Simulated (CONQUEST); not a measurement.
**Run report: ScAs, geometry relaxation (part 2 of 2)**

The same run, continued: ScAs (P1, 4 atoms in the cell); Kohn-Sham DFT of a periodic cell, PBEint, PseudoDojo NC PBE, no spin polarisation (CONQUEST 1.3); 7×7×5 k-mesh, methfessel-paxton of 0.2 eV. The structure derives from an entry of the Crystallography Open Database.

Geometry of the input (Å; fractional positions):
```
3.8636  0.0000  0.0000
0.0000  3.8636  0.0000
0.0000  0.0000  5.4640
As 0.0035  0.0041  0.5102
As 0.5035  0.5041  0.0102
Sc 0.0084  0.0216  0.0145
Sc 0.5084  0.5216  0.5145
```

## Log, continued
```
          Harris-Foulkes Energy            :      -308.370891414715345 Ha
          Free Energy (E-TS)               :      -308.370889411640348 Ha
      PulayMixSC: Pulay iteration     3 residual:              0.10270E-04
          Harris-Foulkes Energy            :      -308.370890461906640 Ha
          Free Energy (E-TS)               :      -308.370889478476499 Ha
      PulayMixSC: Pulay iteration     4 residual:              0.44839E-05
          Harris-Foulkes Energy            :      -308.370890959481471 Ha
          Free Energy (E-TS)               :      -308.370889396058999 Ha
      PulayMixSC: Pulay iteration     5 residual:              0.19768E-06
      PulayMixSC: Reached SCF tolerance of  0.19768E-06 after      5 iterations
      | Number of electrons      =        52.000044
      | GS Energy with kT -> 0   =      -308.370889917199861 Ha
      | Free Energy as E-TS      =      -308.370889396058999 Ha
      |* Harris-Foulkes energy   =      -308.370890959481471 Ha
      |* DFT total energy        =      -308.370890958608925 Ha
      get_E_and_F: Change in energy during last step of electronic optimisation: -0.49757E-06
      PulayMixSC: Starting Pulay mixing, A_up =  0.500 A_dn =  0.500
      PulayMixSC: Spin non-polarised calculation.
          Harris-Foulkes Energy            :      -308.367815589424083 Ha
          Free Energy (E-TS)               :      -308.367808587173897 Ha
      PulayMixSC: Pulay iteration     1 residual:              0.15700E-03
          Harris-Foulkes Energy            :      -308.367751335677724 Ha
          Free Energy (E-TS)               :      -308.367744920904897 Ha
      PulayMixSC: Pulay iteration     2 residual:              0.65858E-04
          Harris-Foulkes Energy            :      -308.367747067375376 Ha
          Free Energy (E-TS)               :      -308.367740702788467 Ha
      PulayMixSC: Pulay iteration     3 residual:              0.20536E-04
          Harris-Foulkes Energy            :      -308.367746461705963 Ha
          Free Energy (E-TS)               :      -308.367740152845158 Ha
      PulayMixSC: Pulay iteration     4 residual:              0.90091E-05
          Harris-Foulkes Energy            :      -308.367745979340725 Ha
          Free Energy (E-TS)               :      -308.367739619708345 Ha
      PulayMixSC: Pulay iteration     5 residual:              0.13462E-05
          Harris-Foulkes Energy            :      -308.367746362521416 Ha
          Free Energy (E-TS)               :      -308.367739999228604 Ha
      PulayMixSC: Pulay iteration     6 residual:              0.25680E-06
      PulayMixSC: Reached SCF tolerance of  0.25680E-06 after      6 iterations
      | Number of electrons      =        52.000043
      | GS Energy with kT -> 0   =      -308.367742120326227 Ha
      | Free Energy as E-TS      =      -308.367739999228604 Ha
      |* Harris-Foulkes energy   =      -308.367746362521416 Ha
      |* DFT total energy        =      -308.367746362128116 Ha
      get_E_and_F: Change in energy during last step of electronic optimisation: -0.38318E-06

      safemin: Interpolating minimum

      PulayMixSC: Starting Pulay mixing, A_up =  0.500 A_dn =  0.500
      PulayMixSC: Spin non-polarised calculation.
          Harris-Foulkes Energy            :      -308.371138266860612 Ha
          Free Energy (E-TS)               :      -308.371137423117318 Ha
      PulayMixSC: Pulay iteration     1 residual:              0.19865E-03
          Harris-Foulkes Energy            :      -308.371024800362306 Ha
          Free Energy (E-TS)               :      -308.371030004107695 Ha
      PulayMixSC: Pulay iteration     2 residual:              0.83947E-04
          Harris-Foulkes Energy            :      -308.371024620191179 Ha
          Free Energy (E-TS)               :      -308.371023768831265 Ha
      PulayMixSC: Pulay iteration     3 residual:              0.37922E-04
          Harris-Foulkes Energy            :      -308.371015523665733 Ha
          Free Energy (E-TS)               :      -308.371019567632231 Ha
      PulayMixSC: Pulay iteration     4 residual:              0.14533E-04
          Harris-Foulkes Energy            :      -308.371016619332295 Ha
          Free Energy (E-TS)               :      -308.371019117472486 Ha
      PulayMixSC: Pulay iteration     5 residual:              0.93310E-06
      PulayMixSC: Reached SCF tolerance of  0.93310E-06 after      5 iterations
      | Number of electrons      =        52.000046
      | GS Energy with kT -> 0   =      -308.371018284759089 Ha
      | Free Energy as E-TS      =      -308.371019117472486 Ha
      |* Harris-Foulkes energy   =      -308.371016619332295 Ha
      |* DFT total energy        =      -308.371016594679190 Ha

      force: Forces on atoms (Ha/a0)
      force:  Atom   X              Y              Z
      force:     1  -0.0000298151  -0.0000513514   0.0002112743
      force:     2  -0.0000298164  -0.0000513449   0.0002112756
      force:     3   0.0001138368  -0.0000616888   0.0000292817
      force:     4   0.0001138329  -0.0000616830   0.0000292821

      force: Maximum force :        0.00021128(Ha/a0) on atom         2 in z direction
      force: Force Residual:        0.00018136 Ha/a0
      force: Total stress:          1.65867731    -0.01304821     0.00158618 GPa
                            -0.01304821     1.51670645    -0.01066317
                             0.00158618    -0.01066317     1.52677314
      force: Average pressure:     -1.56738563 GPa

      get_E_and_F: Change in energy during last step of electronic optimisation: -0.10957E-05
      safemin: exit after    7 iterations with energy     -308.3710166193 Ha

      Simulation cell dimensions:     7.3012 a0 x     7.3012 a0 x    10.3255 a0

      Atomic coordinates (a0)
         Atom         X         Y         Z  Species
            1    0.0438    0.0940    5.2921        1
            2    3.6944    3.7446    0.1294        1
            3    0.0437    0.0930    0.1273        2
            4    3.6943    3.7436    5.2900        2

    GeomOpt - Iter:    1 MaxF:   0.00021128 Ha/a0 E:    -308.37101662 Ha dE:    -0.00116579 Ha

    Force Residual:              0.00018136 Ha/a0
    Maximum force:               0.00021128 Ha/a0
    Force tolerance:             0.00050000 Ha/a0
    Energy change:              -0.00116579 Ha

    GeomOpt converged in    1 iterations
    cg_run: maximum force below threshold:      0.00021 Ha/a0

    BIBLIOGRAPHY: Please consider citing the following references in the conquest.bib file

    CONQUEST:         Bowler2002pt, Miyazaki2004, Nakata2020
    Basis:            Bowler2019
    DM:               Bowler:2006xr
    Pseudopotentials: Hamann2013, Bowler2019
    XC references from LibXC:

    Warnings written to file Conquest_warnings; please check
```

## File coords.dat
```
    7.3012052908     0.0000000000     0.0000000000
    0.0000000000     7.3012052908     0.0000000000
    0.0000000000     0.0000000000    10.3254635450
4
  0.0257002426   0.0296209899   5.2677520622 1 T T T
  3.6763028880   3.6802236352   0.1050202897 1 T T T
  0.0611914015   0.1574504921   0.1500599617 2 T T T
  3.7117940469   3.8080531375   5.3127917342 2 T T T
```

## File coord_next.dat
```
      7.30120529079999958      0.00000000000000000      0.00000000000000000
      0.00000000000000000      7.30120529079999958      0.00000000000000000
      0.00000000000000000      0.00000000000000000     10.32546354499999985
       4
      0.04384582786437152      0.09402023937593201      5.29214210882095237     1  T  T  T
      3.69444847326455372      3.74462288472141935      0.12941033632523380     1  T  T  T
      0.04366503204215461      0.09300732239516610      0.12729130583809142     2  T  T  T
      3.69426767744002138      3.74360996781164035      5.29002307833577756     2  T  T  T
```

## Trajectory as extended XYZ (Å, eV, eV/Å), 2 frames, from step=0 to step=1
```
4
Lattice="3.8636 0.0000 0.0000 0.0000 3.8636 0.0000 0.0000 0.0000 5.4640" Properties=species:S:1:pos:R:3:forces:R:3 step=0 energy=-8391.17112
As    0.0136    0.0157    2.7876    0.1105   0.3920   0.1485
As    1.9454    1.9475    0.0556    0.1105   0.3920   0.1485
Sc    0.0324    0.0833    0.0794   -0.1067  -0.3923  -0.1386
Sc    1.9642    2.0151    2.8114   -0.1067  -0.3923  -0.1386
4
Lattice="3.8636 0.0000 0.0000 0.0000 3.8636 0.0000 0.0000 0.0000 5.4640" Properties=species:S:1:pos:R:3:forces:R:3 step=1 energy=-8391.20284
As    0.0232    0.0498    2.8005   -0.0015  -0.0026   0.0109
As    1.9550    1.9816    0.0685   -0.0015  -0.0026   0.0109
Sc    0.0231    0.0492    0.0674    0.0059  -0.0032   0.0015
Sc    1.9549    1.9810    2.7994    0.0059  -0.0032   0.0015
```

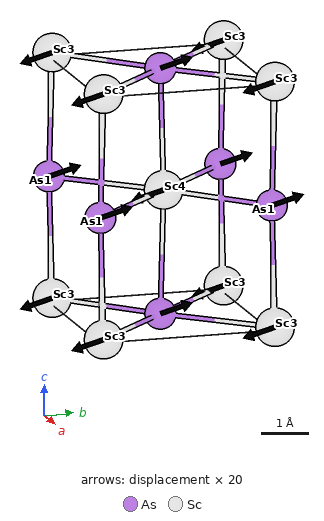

Fig. 1: The starting structure with the displacements as black arrows, magnified 20 times (ball-and-stick view of the cell of the calculation, seen slightly off an axis). Over 1 geometry step the energy falls by 7.9 meV per atom. Largest force component: 0.39 eV/Å at the start, 0.011 eV/Å at the end. The largest moves, 0.038 Å, are those of As1, As2, Sc3 and Sc4. By element the largest moves are As 0.038 Å, Sc 0.038 Å. The cell doesn't change. Among the contacts that change: As1–Sc4 2.793 → 2.732 Å, As1–Sc3 2.757 → 2.731 Å. Among the angles that change: As1–Sc3–As1 177.1° → 180.0°, Sc3–As1–Sc3 177.1° → 180.0°. The space group (tolerance 0.01 Å) goes from P1 (No. 1) to Fm-3m (No. 225). (Atoms are counted from 1 in the order of the input.)

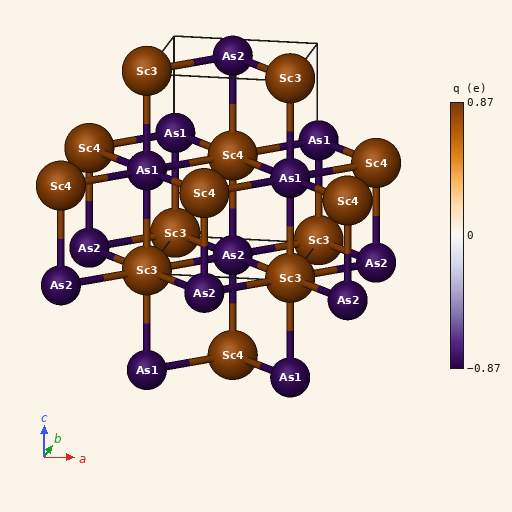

Fig. 2: Mulliken charges, as the colour of each atom (ball-and-stick view of the cell of the calculation, seen slightly off an axis; bonded neighbours outside the cell are drawn too; atoms are numbered from 1 in the order of the input). By element: As −0.83 and Sc +0.83 e.

## Results in brief

| quantity | value |
| --- | --- |
| outcome | converged |
| space group (tolerance 0.01 Å) | P1 (1) → Fm-3m (225) |
| electrons treated | 52 |
| free energy | −8391.2029 eV |
| Fermi energy | −5.434 eV |
| gap on the k-point mesh | none (metallic) |
| pressure | −1.57 GPa |
| final volume | 81.56 Å³ |
| largest force (length of the vector) at the end | 0.011 eV/Å |
| final cell | a = 3.864 Å, b = 3.864 Å, c = 5.464 Å, α = 90.00°, β = 90.00°, γ = 90.00° |
| hardware | 1 thread of Intel Xeon (Granite Rapids), 192 GiB of memory available, shared host |

## Remarks

Settings chosen away from the usual ones: General.PartitionMethod set to Hilbert; SC.LateStageReset set to 2. Further notes kept with the run: read_and_write: Functional in input file differs to pseudopotential but proceeding: -60062 101. Points of doubt noted for this run: potential of other functional; small atomic basis.
